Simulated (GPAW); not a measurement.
# CuF2 (I4/mmm) in GPAW: reference runs

Reference runs on CuF2: the cell as given.

All numbers are computed with GPAW 26.7.0; they aren't measurements. Logs are shortened: lines on timing, memory, paths and dates and some standing lists are left out, and cuts for length are marked. The log counts tension as positive stress, the text compression.

### 1 The crystal as given

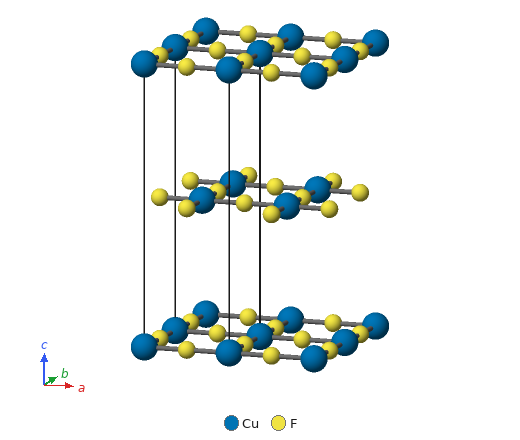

The structure, seen slightly off an axis (copper blue, fluorine yellow).

The cell comes from a database or a generator and needn't be the stable form of this composition.

### 2 Single point, PBEsol

run.py

```python
from ase import Atoms
from ase.dft.bandgap import bandgap
from ase.io import write
from ase.units import GPa
from gpaw import GPAW, PW, setup_paths

setup_paths.insert(0, '.')

atoms = Atoms(['Cu', 'F', 'F'],
              cell=[[-1.866399, 1.866399, 5.966931],
                    [1.866399, -1.866399, 5.966931],
                    [1.866399, 1.866399, -5.966931]],
              scaled_positions=[[0.0, 0.0, 0.0],
                                [0.0, 0.5, 0.5],
                                [0.5, 0.0, 0.5]],
              pbc=True)

calc = GPAW(mode=PW(800),
            xc='PBEsol',
            kpts={'size': (10, 10, 10), 'gamma': True},
            occupations={'name': 'fermi-dirac', 'width': 0.05},
            nbands=25,
            convergence={'density': 1e-05, 'energy': 1e-05},
            maxiter=150,
            txt='gpaw.txt')
atoms.calc = calc
energy = atoms.get_potential_energy()
forces = atoms.get_forces()
stress = atoms.get_stress()
calc.write('gs.gpw')
write('result.traj', atoms)
print(f'Energy: {energy:.6f} eV')
print('Forces (eV/A):')
print(forces.round(4))
print('Stress (GPa):', (stress / GPa).round(3))
print('Fermi level:', round(calc.get_fermi_level(), 4), 'eV')
print(f'Gap: {bandgap(calc)[0]:.4f} eV, direct: {bandgap(calc, direct=True)[0]:.4f} eV')
```

Potentials or basis: PAW data sets generated in the run's folder for this functional, pw.

Run with:

```sh
> gpaw-setup -f PBEsol Cu F
> OMP_NUM_THREADS=1 python run.py
```

gpaw.txt:

```text
__  _  _
 | _ |_)|_||  |
 |__||  | ||/\| - 26.7.0

Input parameters:
  mode=PW(ecut=800.0),
  convergence={'density': 1e-05, 'energy': 1e-05},
  kpts=MonkhorstPack(size=(10, 10, 10), gamma=True),
  maxiter=150,
  nbands=25,
  occupations=Occupations(name='fermi-dirac', width=0.05),
  xc=XC(name='PBEsol')

Diagonalizing LCAO Hamiltonian
Converting LCAO to pw mode

        F
       Cu   F

Atoms  # Å, Bohr magnetons
|   | symbol |        x |        y |        z |    initial magnetic moments |
|---|--------|----------|----------|----------|-----------------------------|
| 0 |     Cu | 0.000000 | 0.000000 | 0.000000 | ( 0.0000,  0.0000,  0.0000) |
| 1 |      F | 1.866399 | 0.000000 | 0.000000 | ( 0.0000,  0.0000,  0.0000) |
| 2 |      F | 0.000000 | 1.866399 | 0.000000 | ( 0.0000,  0.0000,  0.0000) |

Unit cell  # Å
| periodic |         x |         y |         z |  lengths |     angles |
|----------|-----------|-----------|-----------|----------|------------|
|      yes | -1.866399 |  1.866399 |  5.966931 | 6.524658 | 146.756376 |
|      yes |  1.866399 | -1.866399 |  5.966931 | 6.524658 | 146.756376 |
|      yes |  1.866399 |  1.866399 | -5.966931 | 6.524658 |  47.724644 |

Number of symmetries: 16
Symmetry operations  # r_c * U_cc + t_c -> r_c
|    | kind |            matrix            |
|----|------|------------------------------|
|  0 |  σ   |  1, 1, 1,  0, 0,-1,  0,-1, 0 |
|  1 |  C4  |  1, 1, 1,  0, 0,-1, -1, 0, 0 |
|  2 |  E   |  1, 0, 0,  0, 1, 0,  0, 0, 1 |
|  3 |  σ   |  1, 0, 0,  0, 1, 0, -1,-1,-1 |
|  4 |  σ   |  0, 1, 0,  1, 0, 0,  0, 0, 1 |
|  5 |  C2  |  0, 1, 0,  1, 0, 0, -1,-1,-1 |
|  6 |  C2  |  0, 0, 1, -1,-1,-1,  1, 0, 0 |
|  7 |  S4  |  0, 0, 1, -1,-1,-1,  0, 1, 0 |
|  8 |  C4  |  0, 0,-1,  1, 1, 1,  0,-1, 0 |
|  9 |  σ   |  0, 0,-1,  1, 1, 1, -1, 0, 0 |
| 10 |  σ   |  0,-1, 0, -1, 0, 0,  1, 1, 1 |
| 11 |  C2  |  0,-1, 0, -1, 0, 0,  0, 0,-1 |
| 12 |  C2  | -1, 0, 0,  0,-1, 0,  1, 1, 1 |
| 13 |  i   | -1, 0, 0,  0,-1, 0,  0, 0,-1 |
| 14 |  S4  | -1,-1,-1,  0, 0, 1,  1, 0, 0 |
| 15 |  C2  | -1,-1,-1,  0, 0, 1,  0, 1, 0 |

BZ-sampling:
  Number of BZ points: 1000
  Number of IBZ points: 102

  Monkhorst-Pack size: [10, 10, 10]
  Monkhorst-Pack shift: [0.05, 0.05, 0.05]

K-points  # in reciprocal-cell coordinates
|     |                                coordinates |     weight |
|-----|--------------------------------------------|------------|
|   0 | (  0.00000000,   0.00000000,   0.00000000) | 0.00100000 |
|   1 | (  0.10000000,  -0.10000000,   0.00000000) | 0.00400000 |
|   2 | (  0.10000000,  -0.10000000,   0.10000000) | 0.00400000 |
|   3 | (  0.10000000,   0.00000000,   0.00000000) | 0.00800000 |
|   4 | (  0.10000000,   0.10000000,  -0.10000000) | 0.00200000 |
|   5 | (  0.20000000,  -0.20000000,   0.00000000) | 0.00400000 |
|   6 | (  0.20000000,  -0.20000000,   0.10000000) | 0.00800000 |
|   7 | (  0.20000000,  -0.20000000,   0.20000000) | 0.00400000 |
|   8 | (  0.20000000,  -0.10000000,   0.00000000) | 0.01600000 |
|   9 | (  0.20000000,  -0.10000000,   0.10000000) | 0.00800000 |
| ... |                                            |            |
| 101 | (  0.50000000,   0.50000000,   0.50000000) | 0.00100000 |

Plane wave coefficients: 4296
Cutoff: 800.0 eV

Spin-components: 1 (collinear spins)
Bands:           25
Projectors:      16
Spin-degeneracy: 2
Datatype:        complex128

Parallelization:
  kpt:    1
  domain: 1
  band:   1

Density:
  Valence electrons: 25.0
  Components: 1
  Grid points: [45 45 45]
  Charge: 0.0  # |e|

Potential:
  Grid points: [45 45 45]

species:
  Cu:
    name:    Copper
    Z:       29.0
    valence: 11
    core:    18
    charge:  0.0  # [|e|]
    compensation charges:
      type: gauss
      rc: 0.33  # [Å]
      lmax: 2
    cutoffs:
      filter: 2.06  # [Å]
      core: 2.43  # [Å]
    projectors
    | kind |    occ | energy [eV] | rcut [Å] |
    |------|--------|-------------|----------|
    |   4s |  1.000 |      -4.607 |    1.164 |
    |   4p |  0.000 |      -0.637 |    1.164 |
    |   3d | 10.000 |      -5.060 |    1.058 |
    |    s |        |      22.604 |    1.164 |
    |    p |        |      26.574 |    1.164 |
    |    d |        |      22.151 |    1.058 |

    Using partial waves for Cu as LCAO basis

  F:
    name:    Fluorine
    Z:       9.0
    valence: 7
    core:    2
    charge:  0.0  # [|e|]
    compensation charges:
      type: gauss
      rc: 0.20  # [Å]
      lmax: 2
    cutoffs:
      filter: 1.14  # [Å]
      core: 0.74  # [Å]
    projectors
    | kind |    occ | energy [eV] | rcut [Å] |
    |------|--------|-------------|----------|
    |   2s |  2.000 |     -29.719 |    0.635 |
    |   2p |  5.000 |     -11.050 |    0.635 |
    |    s |        |      -2.507 |    0.635 |
    |    p |        |      16.162 |    0.635 |
    |    d |        |       0.000 |    0.635 |

    Using partial waves for F as LCAO basis

Reference energy: -50396.506780  # eV

eigensolver:
  PPCG
  Converge bands: occupied
  niter=2

density mixing:
  MSR1-Mixer
  Pratt-step length: 0.05
  Maximum mixing coefficient: 0.75
  Old densities: 10
  SVD Regularization: 0.005
  Good broyden scale: 1.0
  Trust region scale: 1.0
  Backstep threshold: 4.0
  History deletion threshold: 6.0
  Fourier metric: weight=20.0, sigma=0.015

occupation numbers:
  Fermi-Dirac:
    width: 0.0500  # eV

poisson solver:
  ecut: 6400.0  # eV

xc functional:
  name: PBEsol with 2 nearest neighbor stencil

convergence criteria:
- Maximum integral of absolute [dens]ity change: 1e-05 electrons / valence electron
- Maximum [total energy] change in last 3 cyles: 1e-05 eV / valence electron
- Maximum integral of absolute [eigenst]ate change: 4e-08 eV^2 / valence electron
maximum number of iterations: 150

SCF iterations
|iter     | |      energy | eigst |  dens |
|---------|-|-------------|-------|-------|
|iter:   1| |  -15.295405 | -0.28 |       |
|iter:   2| |  -14.243240 | -1.60 | -1.03 |
|iter:   3| |  -12.147443 | -0.59 | -1.09 |
|iter:   4| |  -12.066060 | -2.62 | -1.51 |
|iter:   5| |  -12.031586 | -2.66 | -1.75 |
|iter:   6| |  -12.031586 | -4.57 | -2.75 |
|iter:   7| |  -12.031600c| -5.44 | -3.07 |
|iter:   8| |  -12.031593c| -6.11 | -3.77 |
|iter:   9| |  -12.031593c| -7.98c| -4.34 |
|iter:  10| |  -12.031593c| -8.54c| -4.71 |
|iter:  11| |  -12.031593c| -9.04c| -5.60c|

Converged in 11 steps
Energy contributions relative to reference atoms: (reference = -50396.506780)

Energy contributions:
  Kinetic:           0.729078
  Coulomb:          -3.540328
  Zero:              0.265044
  External:          0.000000
  Xc:               -9.480856
  Entropy:          -0.009062
  Spinorbit:         0.000000
  ----------------------------
  Free energy:     -12.036124
  Extrapolated:    -12.031593

dipole moment: (-4.042637, -4.042637, -48.572656)  # |e|*Ang

Fermi level: -3.049
Eigenvalues  # (at kpt = [0.000, 0.000, 0.000])
| band index |      eig [eV] | occ [0-2] |
|------------|---------------|-----------|
|          0 |       -25.481 |     2.000 |
|        ... |               |           |
|          5 |        -5.633 |     2.000 |
|          6 |        -5.412 |     2.000 |
|          7 |        -5.412 |     2.000 |
|          8 |        -5.005 |     2.000 |
|          9 |        -4.602 |     2.000 |
|         10 |        -4.602 |     2.000 |
|         11 |        -4.517 |     2.000 |
|         12 |        -4.405 |     2.000 |
|         13 |         0.728 |     0.000 |
|         14 |         4.657 |     0.000 |
|         15 |         5.221 |     0.000 |
|         16 |         9.508 |     0.000 |
|         17 |        11.610 |     0.000 |
|         18 |        12.005 |     0.000 |
|         19 |        12.009 |     0.000 |
|         20 |        12.583 |     0.000 |
|        ... |               |           |
|         24 |        15.981 |     0.000 |

No gap
No difference between direct/indirect transitions

Forces  # eV/Ang
|        x |        y |       z |
|----------|----------|---------|
| -0.00000 | -0.00000 | 0.00000 |  # Cu   0
|  0.00000 |  0.00000 | 0.00000 |  # F    1
|  0.00000 |  0.00000 | 0.00000 |  # F    2

Stress tensor  # eV/Ang^3
|         x |         y |         z |
|-----------|-----------|-----------|
|  0.006877 |  0.000000 | -0.000000 |
|  0.000000 |  0.006877 | -0.000000 |
| -0.000000 | -0.000000 |  0.005883 |

# Writing to gs.gpw (mode='')
```

Run time: 6.9 min. Hardware: 1 thread of Arm Neoverse V2, shared host; peak memory 0.51 GiB.

What came out:

```
Free energy            : -12.0361 eV
Pressure               : -1.0 GPa
Band gap on the k mesh : none (metal or under the smearing width)
```

Caveat: an odd number of electrons without spin polarisation forces a metal; a magnetic or distorted state may lie lower; the run has no spin polarisation, though such a crystal can be magnetic; semilocal functionals often make such compounds metallic where correlation or magnetic order opens a gap, which also shifts bond lengths; the program warned that so skewed a cell can give wrong results.
